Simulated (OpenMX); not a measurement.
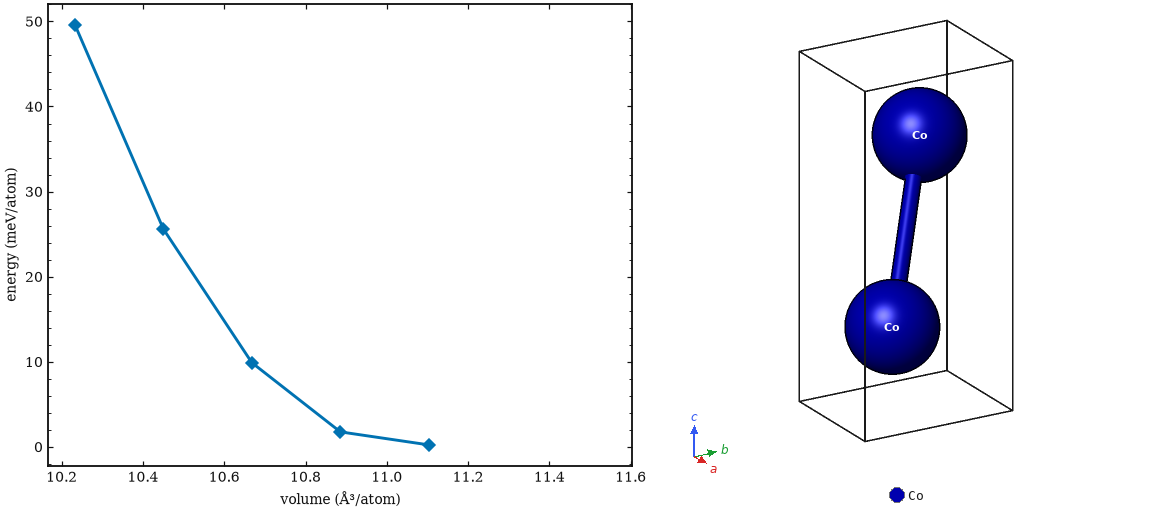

The plot gives the computed energy against volume for Co, space group P-3m1 (No. 164). The conventional cell is drawn beside the plot.

Cell as given: a = 2.487 Å, b = 2.487 Å, c = 4.063 Å, α = 90.00°, β = 90.00°, γ = 120.00°; 2 atoms.

Computed with OpenMX 3.8.5: DFT in numerical atomic orbitals with pseudopotentials, collinear spins; energies at scaled volumes of the given cell, shape and fractions fixed, counted from the fit's minimum, third-order Birch-Murnaghan fit. Level: PBE, collinear spin.

k mesh 13×13×7; occupations Fermi–Dirac; smearing width 0.05 eV; potentials OpenMX 2013 PBE set; program settings basis standard, basis files Co Co6.0H-s3p2d1, grid cutoff 6802.85 eV, grid points 28-28-54.

The points at volume 11.32 Å³/atom and 11.54 Å³/atom are left out of the plot. What values does the calculation give there?

```json
{"volume (Å³/atom)": "11.32", "energy (meV/atom)": "4.51"}
{"volume (Å³/atom)": "11.54", "energy (meV/atom)": "14.19"}
```

Note: one d function on a transition metal; the atomic fractions, and in a volume scan the shape, are frozen while scaling, which makes layered, chain and framework solids too stiff.

Time and hardware: 7 of the runs behind this (PBE single point; inputs of 2 atoms) took 2.4 to 3.1 min of wall time each (median 2.8 min), on one thread of AMD EPYC 7R43 (Zen 3). Launch command: `openmx Co.dat -nt 1 > Co.std`. The hosts were shared, so the times are rough.
